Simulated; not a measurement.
## WSe₂: single-point calculation (part 2 of 2)

Continued. System: WSe₂ (P6₃/mmc, 6 atoms in the cell). Method: DFT LDA+U+J, scalar-relativistic, plane waves, PAW, U = 4 eV, J = 0.9 eV on W atom 1 d; U = 4 eV, J = 0.9 eV on W atom 2 d, spin-polarised; cutoff 420 eV, 7×7×2 k-mesh, Gaussian smearing of 0.05 eV, collinear spins. The structure derives from an entry of the Crystallography Open Database. It belongs to a series of runs on one base structure; here: from atoms, default search.

Geometry of the input (Å; fractional positions):
```
3.2900  0.0000  0.0000
-1.6450  2.8492  0.0000
0.0000  0.0000  12.9700
W  0.3333  0.6667  0.2500
W  0.6667  0.3333  0.7500
Se 0.3333  0.6667  0.6210
Se 0.6667  0.3333  0.1210
Se 0.3333  0.6667  0.8790
Se 0.6667  0.3333  0.3790
```

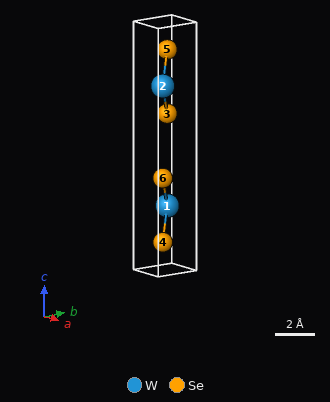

**Figure 1.** The structure (ball-and-stick view of the cell of the calculation, seen slightly off an axis; atoms are numbered from 1 in the order of the input).

The program's output, continued
```
SCF iter   1: F=—  HF=-41796.112372 eV  |F-HF|=—  |Δ(HF+E_count)|=         —  Δρ=5.08e-2 (↑5.08e-2 ↓5.08e-2)  dr2=1.98e0  dr2_m=2.58e0  M=0.000 μB ∫|m|=0.806 μB  β_m=0.30  ethr=2.13e-3  ⟨swp⟩=1.3  Hψ=8865  notcnv=0
preconditioner: auto → Resta (q_TF=auto, 2.604 Å⁻¹)  ε∞=5.2  [insulator: Δε(μ)=1.010 eV  Ē_g=9.827 eV  σ=0.050 eV  W_gap=1.00  n_scr=40 (ndim 8)  ℏωp=20.2 eV  f_vac=0.022  D(μ)=0.00/eV (n_scr^D=0)  ε∞_Penn≈5.2]
spin=Collinear: Resta preconditioning applied to the charge; magnetization (m = ρ↑ − ρ↓) channel mixes plain (no charge-response kernel on spin).
SCF iter   2: F=—  HF=-41796.232519 eV  |F-HF|=—  |Δ(HF+E_count)|=   1.20e-1  Δρ=3.67e-2 (↑3.67e-2 ↓3.67e-2)  dr2=1.08e0  dr2_m=1.34e0  M=0.000 μB ∫|m|=0.634 μB  β_m=0.30  ethr=2.13e-3  ⟨swp⟩=2.0  Hψ=2224  notcnv=0
SCF iter   3: F=—  HF=-41796.129651 eV  |F-HF|=—  |Δ(HF+E_count)|=   1.03e-1  Δρ=2.49e-2 (↑2.49e-2 ↓2.49e-2)  dr2=2.58e-2  dr2_m=6.87e-1  M=0.000 μB ∫|m|=0.503 μB  β_m=0.30  ethr=1.17e-3  ⟨swp⟩=2.6  Hψ=2822  notcnv=0  defer=52
SCF iter   4: F=—  HF=-41796.237519 eV  |F-HF|=—  |Δ(HF+E_count)|=   1.08e-1  Δρ=1.81e-2 (↑1.81e-2 ↓1.81e-2)  dr2=1.13e-2  dr2_m=3.62e-1  M=0.000 μB ∫|m|=0.390 μB  β_m=0.30  ethr=2.81e-5  ⟨swp⟩=2.3  Hψ=2865  notcnv=0  defer=79
SCF iter   5: F=—  HF=-41796.296049 eV  |F-HF|=—  |Δ(HF+E_count)|=   5.85e-2  Δρ=1.31e-2 (↑1.31e-2 ↓1.31e-2)  dr2=1.78e-3  dr2_m=1.92e-1  M=0.000 μB ∫|m|=0.305 μB  β_m=0.30  ethr=1.22e-5  ⟨swp⟩=2.0  Hψ=2274  notcnv=0  defer=79
SCF iter   6: F=—  HF=-41796.328727 eV  |F-HF|=—  |Δ(HF+E_count)|=   3.27e-2  Δρ=9.57e-3 (↑9.57e-3 ↓9.57e-3)  dr2=4.00e-4  dr2_m=1.02e-1  M=0.000 μB ∫|m|=0.238 μB  β_m=0.30  ethr=1.93e-6  ⟨swp⟩=2.0  Hψ=2348  notcnv=0  defer=79
SCF iter   7: F=—  HF=-41796.346697 eV  |F-HF|=—  |Δ(HF+E_count)|=   1.80e-2  Δρ=6.99e-3 (↑6.99e-3 ↓6.99e-3)  dr2=2.11e-5  dr2_m=5.44e-2  M=0.000 μB ∫|m|=0.186 μB  β_m=0.30  ethr=4.35e-7  ⟨swp⟩=2.1  Hψ=3192  notcnv=0  defer=79
Mixer restart at iter 7: flushing history
spin-set hold released at iteration 7 (site moments contracting): the magnetisation degrees of freedom join the quasi-Newton model from the next iteration; the mixer history was flushed
SCF iter   8: F=—  HF=-41796.356541 eV  |F-HF|=—  |Δ(HF+E_count)|=   9.84e-3  Δρ=5.13e-3 (↑5.13e-3 ↓5.13e-3)  dr2=2.12e-5  dr2_m=2.93e-2  M=0.000 μB ∫|m|=0.146 μB  β_m=0.65  ethr=2.30e-8  ⟨swp⟩=3.0  Hψ=3720  notcnv=0  defer=111
SCF iter   9: F=—  HF=-41796.369147 eV  |F-HF|=—  |Δ(HF+E_count)|=   1.26e-2  Δρ=3.23e-4 (↑3.23e-4 ↓3.23e-4)  dr2=1.08e-4  dr2_m=1.03e-4  M=0.000 μB ∫|m|=0.021 μB  β_m=0.75  ethr=2.30e-8  ⟨swp⟩=3.8  Hψ=4034  notcnv=0  defer=124
SCF iter  10: F=—  HF=-41796.369266 eV  |F-HF|=—  |Δ(HF+E_count)|=   1.19e-4  Δρ=1.52e-4 (↑1.52e-4 ↓1.52e-4)  dr2=9.89e-5  dr2_m=1.73e-5  M=0.000 μB ∫|m|=0.010 μB  β_m=0.77  ethr=2.30e-8  ⟨swp⟩=2.4  Hψ=3364  notcnv=0  defer=130
SCF iter  11: F=—  HF=-41796.369275 eV  |F-HF|=—  |Δ(HF+E_count)|=   8.98e-6  Δρ=5.45e-5 (↑5.45e-5 ↓5.44e-5)  dr2=7.03e-6  dr2_m=2.71e-6  M=0.000 μB ∫|m|=0.005 μB  β_m=0.87  ethr=2.30e-8  ⟨swp⟩=2.0  Hψ=3206  notcnv=0  defer=130
SCF iter  12: F=—  HF=-41796.369281 eV  |F-HF|=—  |Δ(HF+E_count)|=   5.56e-6  Δρ=1.40e-5 (↑1.40e-5 ↓1.40e-5)  dr2=2.17e-7  dr2_m=2.00e-7  M=0.000 μB ∫|m|=0.002 μB  β_m=0.94  ethr=7.64e-9  ⟨swp⟩=2.0  Hψ=2170  notcnv=0  defer=130
SCF iter  13: F=—  HF=-41796.369282 eV  |F-HF|=—  |Δ(HF+E_count)|=   1.18e-6  Δρ=5.73e-6 (↑5.73e-6 ↓5.73e-6)  dr2=1.36e-8  dr2_m=3.43e-8  M=0.000 μB ∫|m|=0.001 μB  β_m=0.92  ethr=1.09e-10  ⟨swp⟩=14.9  Hψ=14119  notcnv=0
iter 14 did not close the SCF: its close was put off for a magnetic moment that had not settled (scf_convergence_deferred on its scf_iter line)
SCF iter  14: F=-41796.369282 eV  HF=-41796.369282 eV  |F-HF|=1.83e-8  |Δ(HF+E_count)|=   2.42e-7  Δρ=2.40e-6 (↑2.40e-6 ↓2.40e-6)  dr2=1.66e-9  dr2_m=6.13e-9  M=0.000 μB ∫|m|=0.000 μB  β_m=0.96  ethr=1.48e-11  ⟨swp⟩=8.5  Hψ=12001  notcnv=0
iter 15 did not close the SCF: its close was put off for a magnetic moment that had not settled (scf_convergence_deferred on its scf_iter line)
SCF iter  15: F=-41796.369282 eV  HF=-41796.369282 eV  |F-HF|=5.31e-10  |Δ(HF+E_count)|=   5.15e-8  Δρ=4.42e-7 (↑4.42e-7 ↓4.41e-7)  dr2=1.06e-10  dr2_m=1.77e-10  M=0.000 μB ∫|m|=0.000 μB  β_m=0.98  ethr=1.81e-12  ⟨swp⟩=5.1  Hψ=10372  notcnv=0
SCF iter  16: F=-41796.369282 eV  HF=-41796.369282 eV  |F-HF|=0.00e0  |Δ(HF+E_count)|=   1.23e-9  Δρ=5.69e-8 (↑5.67e-8 ↓5.69e-8)  dr2=1.17e-11  dr2_m=1.27e-12  M=0.000 μB ∫|m|=0.000 μB  ethr=1.00e-12  ⟨swp⟩=4.9  Hψ=8951  notcnv=0
SCF 1 converged in 16 iterations: F = -41796.369282 eV  dr2 = 1.17e-11
  greatest PAW one-centre occupation: 1.000 electrons in one spin orbital (limit 2), on the W atom at site 0 (counted from 0), in its partial waves of l = 0
WARN: the starting moments were not kept: the SCF closed with an absolute magnetisation of 3.2e-6 μB, where they sum to 4 μB in size (2 sites). That is at most 0.1 of that sum. Measured as dr2_m measures the in/out step, that magnetisation stands 1.4e-12 eV from none, at or under the dr2_threshold of 1.0e-7 eV: it is no larger than a step whose dr2_m would equal this threshold. The system may hold no moment; this SCF shows only that its start led to no more than that. To try another start: raise the starting moments (crystal.atoms[].spin, magnetization.per_species, magnetization.initial_magnetization, or on a non-collinear deck that types none of these the spinor_matrix: blocks that start its atoms; where the total moment is fixed, keep their sum and leave initial_magnetization as it is; typed ones take the place of any that the run laid by itself, positive ones on a crystal's lanthanoids without a Hubbard term where scf.initial_density.shell_occupations: [] is typed) or, if the notice of its spin-set hold's release reads "site moments contracting" or "site moments show no strong build", lengthen the hold (scf.mixing.spin_hold: { on: { confirm: 4 } }). Each may lead to a state that holds a moment. A second SCF, from the converged charge density, with the starting moments and any scf.initial_density.shell_occupations laid on it anew, would have followed, and was not run: the deck does not ask for one (magnetization.retry_lost_moments is false, the default). To let it run, set magnetization.retry_lost_moments: true and run the deck again, where that key's refused combinations let it; where memory then withholds it, that run's warning says so.
SCF converged after 16 iterations
Magnetization: 0.0000 μB (46.0000 up, 46.0000 down)
Absolute magnetization: 0.0000 μB (∫|ρ↑−ρ↓|, with the PAW one-centre terms)
Spin contamination: 0.0000 ħ² per cell (⟨S²⟩ above its minimum at these occupations)
Per-site moments (μB) at R_I (Å): [(-5.08614563521777e-8, 1.044154378406521), (5.137858312711499e-8, 1.044154378406521), (1.8936727196307375e-8, 1.044154378406521), (-1.9282992896598426e-8, 1.0441543784065213), (1.8936727225623258e-8, 1.0441543784065217), (-1.9282992566559886e-8, 1.044154378406521)]
Free energy (F): -41796.369282 eV
Harris-Foulkes:  -41796.369282 eV  (|F-HF|=0.00e0)
Internal energy: -41796.369282 eV  (E = F + TS)
E sigma→0 (E₀):  -41796.369282 eV
Fermi energy:    13.064439 eV
--- Per-component energies (eV) ---
  E_band       = -1718.140384
  E_kinetic    = 1381.886603
  E_local      = -11477.470199  (includes V_loc(G=0)·N_el)
  E_nonlocal   = -2341.529100
  E_hartree    = 5501.402874
  E_xc         = -946.874029
  E_vxc        = -875.021651  (∫ρ·V_xc dr)
  E_hubbard    = -0.052245  (on-site DFT+U / exact-exchange correction)
  E_vhub       = -0.104491  (the Hubbard potential's part of the band-sum identity)
  E_paw        = -23928.319377  (= ΣΔE_a)
  E_vpaw       = 591.295135  (= ΣTr[D̂ρ^β])
  E_aug_tail   = -0.002526  (compensation charges beyond the density's cutoff)
  E_ewald      = -9994.847037
  E_core_change = 9.435755  (= ΣΔE_core)
  E_smearing   = -0.000000  (= −TS)
  E_closure    = -0.000000  (closes the sum)
  Σ components = -41796.369282   (vs F -41796.369282, Δ=0.00e0)
--- DFT+U+J on-site energies (Liechtenstein; amf double counting; per corrected site; eV) ---
  site 0 (l=d): U=4.0000  J=0.9000  Tr N=5.0499  E_int=41.286702  E_dc=41.312825  E_U=-0.026123
  site 1 (l=d): U=4.0000  J=0.9000  Tr N=5.0499  E_int=41.286690  E_dc=41.312813  E_U=-0.026123
--- Forces (eV/Å), atoms counted from 1 ---
  atom   1  W     -0.00000000     0.00000000     0.00000000
  atom   2  W      0.00000000     0.00000000     0.00000000
  atom   3  Se     0.00000000     0.00000000     0.35247683
  atom   4  Se     0.00000000     0.00000000     0.35247746
  atom   5  Se     0.00000000     0.00000000    -0.35247683
  atom   6  Se     0.00000000     0.00000000    -0.35247746
  max |Σ_I F_I| component: 5.55e-17 eV/Å
--- Stress (GPa, compression-positive) ---
       -3.965987       0.000000       0.000000
       -0.000000      -3.965987       0.000000
        0.000000       0.000000      -3.739347
  P = ⅓ Tr σ = -3.8904 GPa (-38.904 kbar)
--- Band table (eV; the first three rows and the last of 32) ---
  k-point 0 ↑: bands = ["-61.6307", "-61.6306", "-35.3418", "-35.3418", "-35.3418", "-35.3418", "-35.3412", "-35.3412", "-35.3411", "-35.3411", "-35.3142", "-35.3142", "-35.3139", "-35.3139", "-35.3130", "-35.3130", "-35.3127", "-35.3127", "-35.3027", "-35.3025", "-35.3005", "-35.3002", "-25.8900", "-25.8900", "-25.7700", "-25.7700", "-25.7700", "-25.7700", "-2.6649", "-2.4110", "-1.4952", "-1.0722", "5.4555", "6.5497", "8.9865", "9.9188", "9.9188", "9.9355", "9.9355", "11.1447", "11.1447", "11.2015", "11.2015", "11.3514", "11.6037", "12.4938", "15.3015", "15.3015", "15.3317", "15.3317", "15.3502", "15.3502", "15.5413", "15.5413", "16.9816", "17.7210", "20.2349", "20.6661"]
  k-point 1 ↑: bands = ["-61.6306", "-61.6306", "-35.3418", "-35.3418", "-35.3418", "-35.3418", "-35.3411", "-35.3411", "-35.3411", "-35.3411", "-35.3140", "-35.3140", "-35.3140", "-35.3140", "-35.3128", "-35.3128", "-35.3128", "-35.3128", "-35.3026", "-35.3026", "-35.3004", "-35.3004", "-25.8900", "-25.8900", "-25.7700", "-25.7700", "-25.7700", "-25.7700", "-2.5568", "-2.5568", "-1.2676", "-1.2676", "5.9131", "5.9131", "9.9270", "9.9270", "9.9270", "9.9270", "9.9951", "9.9952", "11.1730", "11.1730", "11.1730", "11.1730", "12.3019", "12.3019", "15.2989", "15.2989", "15.2989", "15.2989", "15.4630", "15.4630", "15.4630", "15.4630", "17.3820", "17.3820", "20.4199", "20.4199"]
  k-point 2 ↑: bands = ["-61.6286", "-61.6285", "-35.3416", "-35.3416", "-35.3413", "-35.3413", "-35.3410", "-35.3409", "-35.3404", "-35.3403", "-35.3143", "-35.3143", "-35.3141", "-35.3140", "-35.3135", "-35.3132", "-35.3131", "-35.3128", "-35.3023", "-35.3021", "-35.3001", "-35.2998", "-25.8807", "-25.8807", "-25.8150", "-25.8150", "-25.7804", "-25.7804", "-2.3629", "-2.1123", "-1.3235", "-0.9321", "5.8477", "6.9361", "8.7257", "9.0773", "9.1282", "10.0845", "10.2025", "10.2396", "10.6704", "10.7438", "10.9367", "11.3929", "11.7202", "12.0055", "14.3987", "14.8709", "14.9469", "14.9484", "15.1467", "15.2143", "15.7082", "15.8727", "18.3237", "18.9684", "20.9672", "21.4260"]
  k-point 15 ↓: bands = ["-61.6191", "-61.6191", "-35.3405", "-35.3405", "-35.3395", "-35.3395", "-35.3382", "-35.3382", "-35.3382", "-35.3382", "-35.3158", "-35.3158", "-35.3150", "-35.3150", "-35.3140", "-35.3140", "-35.3138", "-35.3138", "-35.3004", "-35.3004", "-35.2979", "-35.2979", "-25.9605", "-25.9605", "-25.8950", "-25.8950", "-25.8365", "-25.8365", "-0.3587", "-0.3587", "-0.1699", "-0.1699", "6.7604", "6.7604", "7.0699", "7.0699", "8.1643", "8.1643", "8.4816", "8.4816", "9.1898", "9.1898", "10.1027", "10.1027", "11.9792", "11.9792", "14.0533", "14.0533", "15.0633", "15.0633", "15.5448", "15.5448", "16.9942", "16.9942", "18.4519", "18.4519", "19.4607", "19.4607"]
Occupation matrices written to [file]
--- Löwdin populations: 6 sites ---
  site symbol       q [e]    m [muB]
     0      W     13.6337    -0.0000
     1      W     13.6337     0.0000
     2     Se     16.0848     0.0000
     3     Se     16.0848    -0.0000
     4     Se     16.0848     0.0000
     5     Se     16.0848    -0.0000
  spilling = 0.004274 (of n_electrons = 92.000000)
--- Occupation matrices: 2 shells (run DFT+U table (all-electron-ortho-atomic); ε = 2.93e-4) ---
  W0 d_5D: site group D3h (-6m2)
  W0 d_5D up     Tr n = 2.5250  λ = 0.461 0.461 0.515 0.515 0.571  [2× xz 0.50 E''(1.00) | 2× x2-y2 0.50 E'(1.00) | z2 1.00 A1'(1.00)]
  W0 d_5D dn     Tr n = 2.5250  λ = 0.461 0.461 0.515 0.515 0.571  [2× xz 0.50 E''(1.00) | 2× x2-y2 0.50 E'(1.00) | z2 1.00 A1'(1.00)]
  W1 d_5D: site group D3h (-6m2)
  W1 d_5D up     Tr n = 2.5250  λ = 0.461 0.461 0.515 0.515 0.571  [2× xz 0.50 E''(1.00) | 2× x2-y2 0.50 E'(1.00) | z2 1.00 A1'(1.00)]
  W1 d_5D dn     Tr n = 2.5250  λ = 0.461 0.461 0.515 0.515 0.571  [2× xz 0.50 E''(1.00) | 2× x2-y2 0.50 E'(1.00) | z2 1.00 A1'(1.00)]
  Tr n, λ and their labels are of the run-group-symmetrised matrices; stabiliser: 48 of 48 elements of G0×{1,Θ} (closed), max defect 2.2e-6 at τ = 6.2e-5
```

Results in brief

```tsv
quantity	value
outcome	converged
space group (tolerance 0.01 Å)	P6₃/mmc (194)
electrons treated	92
free energy	−41796.3693 eV
Fermi energy	13.064 eV
gap on the k-point mesh	1.15 eV
net moment of the cell	0.00 μB
integrated absolute moment	0.00 μB
pressure	−3.89 GPa
largest force (length of the vector)	0.352 eV/Å
hardware	4 threads of Arm Neoverse V2, 24 GiB of memory available, shared host
wall time	13 s (CPU time 49 s)
peak memory	0.58 GiB
```

Notes

The program warns: starting moments were lost or changed. Spin–orbit coupling is left out, which matters for W.
